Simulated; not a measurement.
**Al: geometry relaxation (part 1 of 2)**

Al (slab, 27 atoms in the cell), computed with DFT PBE+D3(BJ), scalar-relativistic, plane waves, PAW, no spin polarisation.

The structure derives from an entry of the Crystallography Open Database. The input holds or restrains some coordinates. It belongs to a series of runs on one base structure; here: clean slab, lower planes held. Figures and captions count atoms from 1; the log counts them from 0 in places.

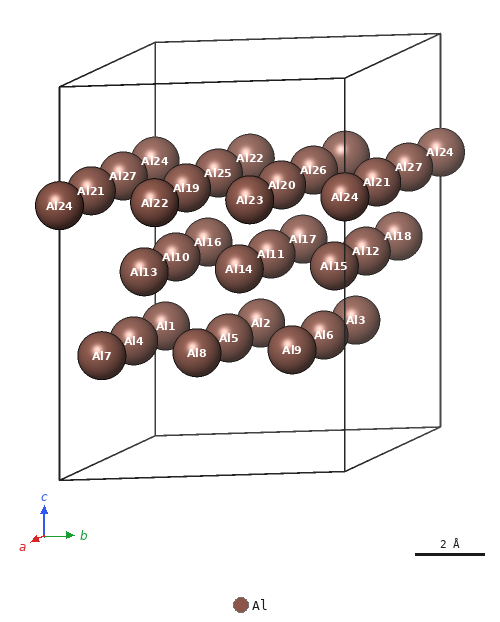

*The structure as given in the input (spheres-only view of the cell of the calculation, with the vacuum cut short, seen slightly off an axis; atoms are numbered from 1 in the order of the input). An atom can appear more than once, as a periodic image.*

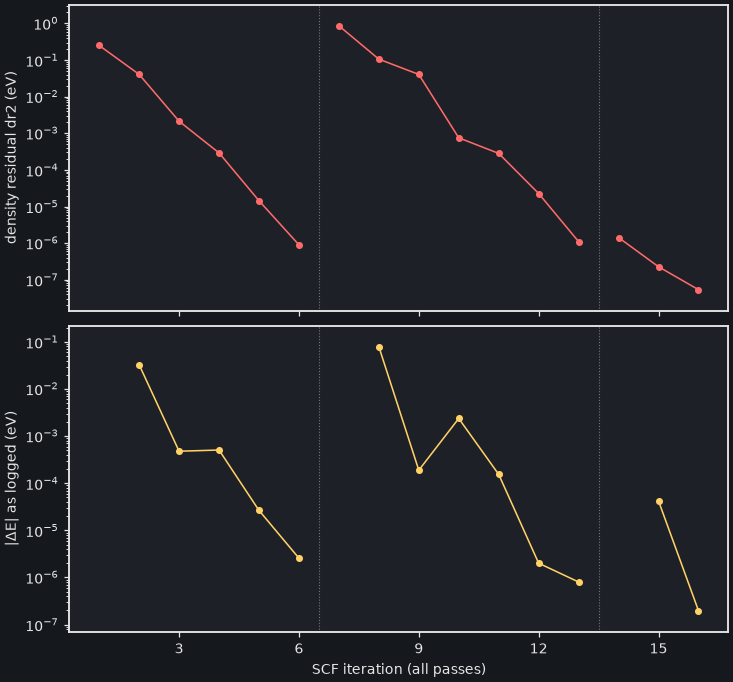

*Convergence of the self-consistent field: density residual dr2 and size of the energy change against the SCF iteration. The dotted lines part the SCF passes of the relaxation: geometry steps, rejected trials and re-solves on a re-selected basis.*

The passes take 6, 7 and 3 iterations.

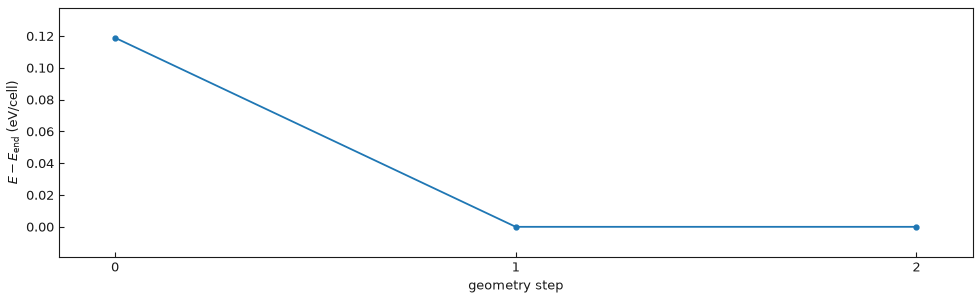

*Progress of the restrained relaxation, step by step (the first geometry is step 0 here and step 1 in the log).*

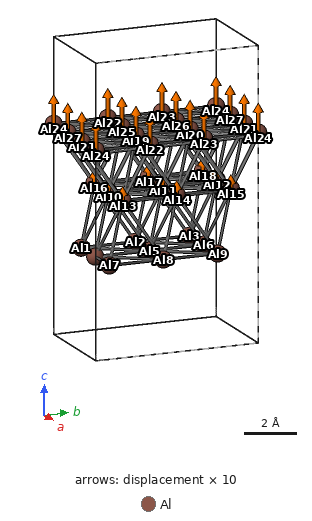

*Start (faint) and end (solid) with the displacements as orange arrows, magnified 10 times (ball-and-stick view of the cell of the calculation, with the vacuum cut short, seen slightly off an axis).*

The largest moves, 0.13 Å, are those of 9 atoms (Al19, Al20, Al21, Al22 and others). The lattice vectors keep their values. Distances before and after: Al10–Al19 2.816 → 2.871 Å. Over 2 geometry steps the energy falls by 0.119 eV per cell of the calculation. Largest force component: 0.18 eV/Å at the start, 0.017 eV/Å at the end. (Atoms are counted from 1 in the order of the input.)

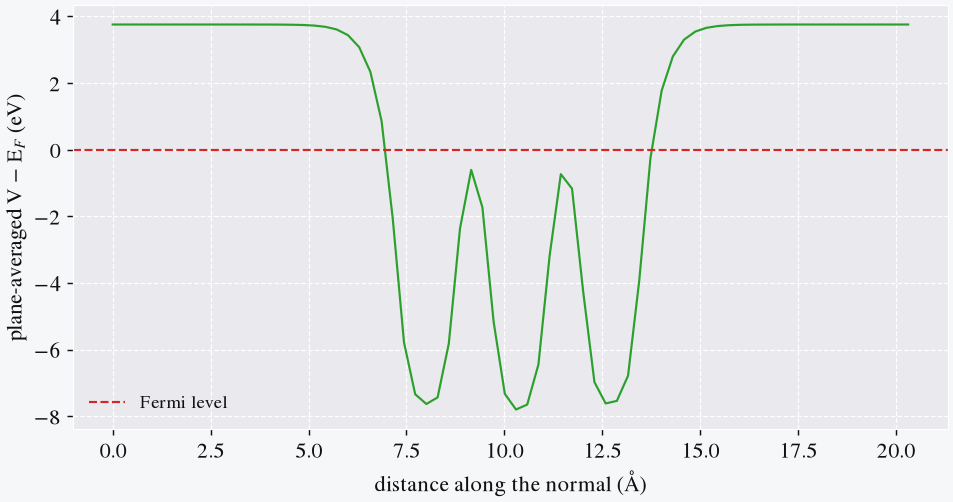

*Plane average of the electrostatic potential energy of an electron across the cell, from the Fermi level.*

The vacuum level lies 3.76 eV above the Fermi level.

The input and output of the run follow.

Input file:
```yaml
crystal:
  lattice:
    - [8.4486369609, 0.0, 0.0]
    - [-4.2243184805, 7.3167342355, 0.0]
    - [0.0, 0.0, 20.5988554614]
  atoms:
    - { symbol: Al, position: [0.2222222222, 0.1111111111, 0.3883710925] }
    - { symbol: Al, position: [0.2222222222, 0.4444444444, 0.3883710925] }
    - { symbol: Al, position: [0.2222222222, 0.7777777778, 0.3883710925] }
    - { symbol: Al, position: [0.5555555556, 0.1111111111, 0.3883710925] }
    - { symbol: Al, position: [0.5555555556, 0.4444444444, 0.3883710925] }
    - { symbol: Al, position: [0.5555555556, 0.7777777778, 0.3883710925] }
    - { symbol: Al, position: [0.8888888889, 0.1111111111, 0.3883710925] }
    - { symbol: Al, position: [0.8888888889, 0.4444444444, 0.3883710925] }
    - { symbol: Al, position: [0.8888888889, 0.7777777778, 0.3883710925] }
    - { symbol: Al, position: [0.4444444444, 0.2222222222, 0.5] }
    - { symbol: Al, position: [0.4444444444, 0.5555555556, 0.5] }
    - { symbol: Al, position: [0.4444444444, 0.8888888889, 0.5] }
    - { symbol: Al, position: [0.7777777778, 0.2222222222, 0.5] }
    - { symbol: Al, position: [0.7777777778, 0.5555555556, 0.5] }
    - { symbol: Al, position: [0.7777777778, 0.8888888889, 0.5] }
    - { symbol: Al, position: [0.1111111111, 0.2222222222, 0.5] }
    - { symbol: Al, position: [0.1111111111, 0.5555555556, 0.5] }
    - { symbol: Al, position: [0.1111111111, 0.8888888889, 0.5] }
    - { symbol: Al, position: [0.6666666667, 0.3333333333, 0.6116289075] }
    - { symbol: Al, position: [0.6666666667, 0.6666666667, 0.6116289075] }
    - { symbol: Al, position: [0.6666666667, 0.0, 0.6116289075] }
    - { symbol: Al, position: [0.0, 0.3333333333, 0.6116289075] }
    - { symbol: Al, position: [0.0, 0.6666666667, 0.6116289075] }
    - { symbol: Al, position: [0.0, 0.0, 0.6116289075] }
    - { symbol: Al, position: [0.3333333333, 0.3333333333, 0.6116289075] }
    - { symbol: Al, position: [0.3333333333, 0.6666666667, 0.6116289075] }
    - { symbol: Al, position: [0.3333333333, 0.0, 0.6116289075] }
basis:
  ecutwfc: 420
kpoints:
  mp_grid: { grid: [3, 3, 1] }
hamiltonian:
  xc: pbe
  dispersion: d3bj
scf:
  occupations: { method: gaussian, width: 0.1 }
output:
  forces: true
  eigenvalues: true
relax:
  adjacent_minimum: "off"
  f_tol: 0.03
  max_steps: 70
  constraints: [{ sites: [0, 1, 2, 3, 4, 5, 6, 7, 8] }]
efield:
  axis: 3
  dipole_correction: true
  ramp_width: 0.04
```

Launch command:
```bash
dft run input.yaml --threads 4 --pin off --max-ram 10240MiB --backend cpu --events-out ev --progress --plain --runs-dir out
```

Log:
```
Engine: dft, x86_64-unknown-linux-gnu
Pseudopotentials: kind: paw
Pseudopotential: Al, paw, valence charge 3, recommended cutoff 420 eV (normal), Al.paw
Functional definition: PBE
  parameter kappa = 0.804
  parameter beta = 0.06672455060314922
  exchange = pbe_x(kappa = kappa, mu = beta*pi^2/3)
  correlation = pbe_c(beta = beta)
Crystal: 27 atoms, lattice volume = 1273.348 Å³
Basis set: ecut = 420 eV, 24963 PW (Γ), exchange–correlation on 120×120×288 points (8 copies of the dense FFT grid, shifted against one another)
Bands: 68, of which v1, the nominal top of the filled ones, is band 41 counted from 1 (40 counted from 0)
Symmetry: 54 space group operations
k-points: 3 of 9 (time reversal used)
Non-local potential: Al, projectors of the file, l = 0: 2, l = 1: 2, l = 2: 1
PAW form: soft (Blöchl's): semilocal exchange-correlation on the pseudo side does not see the compensation charge
PAW one-centre angular grid: Al, 110 points (default); XC on 64 Gauss nodes
Initial density: superposition of atomic densities (neutral atoms: chi_scale 0, normalization atom), corrected by the library's trained network
Initial wavefunctions: pseudopotential atomic-orbital guess
Functional: x = pbe(κ = 0.804, μ = 0.2195149727645171), c = pbe(β = 0.06672455060314922)
SCF iter   1: F=—  HF=-14512.157465 eV  |F-HF|=—  |Δ(HF+E_count)|=         —  Δρ=1.83e-3  dr2=2.51e-1  ethr=1.77e-3  p=0.000 e·Å  D=2.05e-14 V/Å  ΔV_dip=-0.00 eV  dr2_dipole=7.49e-8  V_vac-E_F(+/−)=3.97/3.97 eV  ⟨swp⟩=10.0  Hψ=1263  notcnv=0  defer=4
efield: sawtooth ramp at fractional position 0.9800 (placed from the atoms, in the widest stretch of the axis that holds none; the zero of the levels goes with the place), width 0.0400; the density the first Hamiltonian is built on has a dipole p = 0.000 e·Å; the dipole correction subtracts the counter field D = 2.05e-14 V/Å, which shifts the + side's vacuum level by -0.00 eV against the − side's; the planar-averaged density in the ramp window peaks in size at 1.1e-5 e/Å³
preconditioner: auto → LDOS  [metal: Δε(μ)=0.085 eV  Ē_g=6.263 eV  σ=0.100 eV  W_gap=0.45  n_scr=100 (ndim 8)  ℏωp=9.4 eV  f_vac=0.529  D(μ)=30.25/eV (n_scr^D=186)  β→1.0]
SCF iter   2: F=—  HF=-14512.124670 eV  |F-HF|=—  |Δ(HF+E_count)|=   3.28e-2  Δρ=7.35e-4  dr2=4.07e-2  ethr=3.10e-4  p=0.000 e·Å  D=2.58e-5 V/Å  ΔV_dip=-0.00 eV  dr2_dipole=2.13e-8  V_vac-E_F(+/−)=3.90/3.90 eV  ⟨swp⟩=1.0  Hψ=237  notcnv=0  defer=6
SCF iter   3: F=—  HF=-14512.125148 eV  |F-HF|=—  |Δ(HF+E_count)|=   4.78e-4  Δρ=2.28e-4  dr2=2.14e-3  ethr=5.02e-5  p=0.000 e·Å  D=8.63e-6 V/Å  ΔV_dip=-0.00 eV  dr2_dipole=4.75e-8  V_vac-E_F(+/−)=3.84/3.84 eV  ⟨swp⟩=2.0  Hψ=231  notcnv=0  defer=6
SCF iter   4: F=—  HF=-14512.125655 eV  |F-HF|=—  |Δ(HF+E_count)|=   5.07e-4  Δρ=6.37e-5  dr2=2.92e-4  ethr=2.65e-6  p=0.000 e·Å  D=3.92e-6 V/Å  ΔV_dip=-0.00 eV  dr2_dipole=1.28e-7  V_vac-E_F(+/−)=3.83/3.83 eV  ⟨swp⟩=2.0  Hψ=281  notcnv=0  defer=6
iter 5 did not close the SCF: its close was put off for the readings that it lacked (scf_convergence_deferred on its scf_iter line)
SCF iter   5: F=-14512.125678 eV  HF=-14512.125681 eV  |F-HF|=3.14e-6  |Δ(HF+E_count)|=   2.65e-5  Δρ=2.41e-5  dr2=1.44e-5  ethr=3.60e-7  p=0.000 e·Å  D=6.25e-7 V/Å  ΔV_dip=-0.00 eV  dr2_dipole=3.55e-8  V_vac-E_F(+/−)=3.83/3.83 eV  ⟨swp⟩=2.0  Hψ=224  notcnv=0  defer=6
SCF iter   6: F=-14512.125684 eV  HF=-14512.125684 eV  |F-HF|=3.06e-7  |Δ(HF+E_count)|=   2.57e-6  Δρ=5.14e-6  dr2=9.01e-7  ethr=1.78e-8  p=-0.000 e·Å  D=-8.71e-7 V/Å  ΔV_dip=0.00 eV  dr2_dipole=1.47e-8  V_vac-E_F(+/−)=3.83/3.83 eV  ⟨swp⟩=40.7  Hψ=1664  notcnv=0
SCF 1 converged in 6 iterations: F = -14512.125684 eV  dr2 = 9.01e-7
  greatest PAW one-centre occupation: 0.463 electrons in one spin orbital (limit 2), on the Al atom at site 8 (counted from 0), in its partial waves of l = 0
relax step   1: F+E_penalty+E_count = -14512.12568395 eV  Δ(F+E_penalty+E_count) = +0.000e0 eV  max|allowed force component| = 1.769e-1 eV/Å  Δτ_max = 0.0000 Å  (6 SCF iters, dr2 threshold 2.25e-5 eV, accepted)
Initial density: handed on by an earlier stage of this run
Initial wavefunctions: those handed on with the density
iter 1 solved again at ethr=1.09e-3 eV; its pass at ethr=3.10e-3 eV (dr2=8.85e-1 eV) is discarded
SCF iter   1: F=—  HF=-14512.325528 eV  |F-HF|=—  |Δ(HF+E_count)|=         —  Δρ=2.65e-3  dr2=8.66e-1  ethr=1.09e-3  p=-0.000 e·Å  D=-8.87e-7 V/Å  ΔV_dip=0.00 eV  dr2_dipole=1.45e-1  V_vac-E_F(+/−)=3.73/3.73 eV  ⟨swp⟩=1.0  Hψ=824  notcnv=0  defer=41
efield: sawtooth ramp at fractional position 0.9800 (handed on by an earlier solve), width 0.0400; the density the first Hamiltonian is built on has a dipole p = -0.000 e·Å; the dipole correction subtracts the counter field D = -8.87e-7 V/Å, which shifts the + side's vacuum level by +0.00 eV against the − side's; the planar-averaged density in the ramp window peaks in size at 6.4e-8 e/Å³
preconditioner: auto → LDOS  [metal: Δε(μ)=0.032 eV  Ē_g=6.149 eV  σ=0.100 eV  W_gap=0.18  n_scr=100 (ndim 8)  ℏωp=9.4 eV  f_vac=0.526  D(μ)=24.90/eV (n_scr^D=150)  β→1.0]
SCF iter   2: F=—  HF=-14512.246661 eV  |F-HF|=—  |Δ(HF+E_count)|=   7.89e-2  Δρ=1.28e-3  dr2=1.06e-1  ethr=1.07e-3  p=-0.000 e·Å  D=-7.80e-7 V/Å  ΔV_dip=0.00 eV  dr2_dipole=2.60e-2  V_vac-E_F(+/−)=3.77/3.77 eV  ⟨swp⟩=2.3  Hψ=238  notcnv=0  defer=41
SCF iter   3: F=—  HF=-14512.246850 eV  |F-HF|=—  |Δ(HF+E_count)|=   1.89e-4  Δρ=4.54e-4  dr2=4.06e-2  ethr=1.31e-4  p=0.004 e·Å  D=5.44e-4 V/Å  ΔV_dip=-0.01 eV  dr2_dipole=1.20e-2  V_vac-E_F(+/−)=3.74/3.76 eV  ⟨swp⟩=2.7  Hψ=288  notcnv=0  defer=41
SCF iter   4: F=—  HF=-14512.244479 eV  |F-HF|=—  |Δ(HF+E_count)|=   2.37e-3  Δρ=1.16e-4  dr2=7.53e-4  ethr=5.01e-5  p=-0.000 e·Å  D=-1.62e-5 V/Å  ΔV_dip=0.00 eV  dr2_dipole=7.55e-5  V_vac-E_F(+/−)=3.76/3.76 eV  ⟨swp⟩=2.0  Hψ=218  notcnv=0  defer=41
SCF iter   5: F=—  HF=-14512.244634 eV  |F-HF|=—  |Δ(HF+E_count)|=   1.54e-4  Δρ=5.15e-5  dr2=2.83e-4  ethr=9.30e-7  p=0.000 e·Å  D=4.94e-5 V/Å  ΔV_dip=-0.00 eV  dr2_dipole=5.06e-5  V_vac-E_F(+/−)=3.76/3.76 eV  ⟨swp⟩=2.7  Hψ=322  notcnv=0  defer=41
SCF iter   6: F=—  HF=-14512.244636 eV  |F-HF|=—  |Δ(HF+E_count)|=   2.01e-6  Δρ=1.55e-5  dr2=2.27e-5  ethr=3.50e-7  p=0.000 e·Å  D=6.52e-7 V/Å  ΔV_dip=-0.00 eV  dr2_dipole=1.33e-6  V_vac-E_F(+/−)=3.76/3.76 eV  ⟨swp⟩=2.0  Hψ=252  notcnv=0  defer=41
SCF iter   7: F=-14512.244636 eV  HF=-14512.244636 eV  |F-HF|=1.94e-7  |Δ(HF+E_count)|=   8.02e-7  Δρ=4.47e-6  dr2=1.10e-6  ethr=2.41e-9  p=0.000 e·Å  D=5.01e-5 V/Å  ΔV_dip=-0.00 eV  dr2_dipole=3.39e-7  V_vac-E_F(+/−)=3.76/3.76 eV  ⟨swp⟩=17.7  Hψ=1438  notcnv=0
SCF 2 converged in 7 iterations: F = -14512.244636 eV  dr2 = 1.10e-6
  greatest PAW one-centre occupation: 0.464 electrons in one spin orbital (limit 2), on the Al atom at site 26 (counted from 0), in its partial waves of l = 0
relax step   2: F+E_penalty+E_count = -14512.24463629 eV  Δ(F+E_penalty+E_count) = -1.190e-1 eV  max|allowed force component| = 1.672e-2 eV/Å  Δτ_max = 0.1321 Å  (7 SCF iters, dr2 threshold 1.96e-6 eV, accepted)
iter 1 solved again at ethr=1.75e-9 eV; its pass at ethr=3.10e-3 eV (dr2=1.42e-6 eV) is discarded
```

A run of the PBE+D3(BJ) relaxation behind this (27 atoms in its input) took 14 s (wall time) on 4 threads of Intel Xeon Platinum 8488C (Sapphire Rapids), with a peak memory of 1.6 GiB. The host was shared, and the program was a development build.
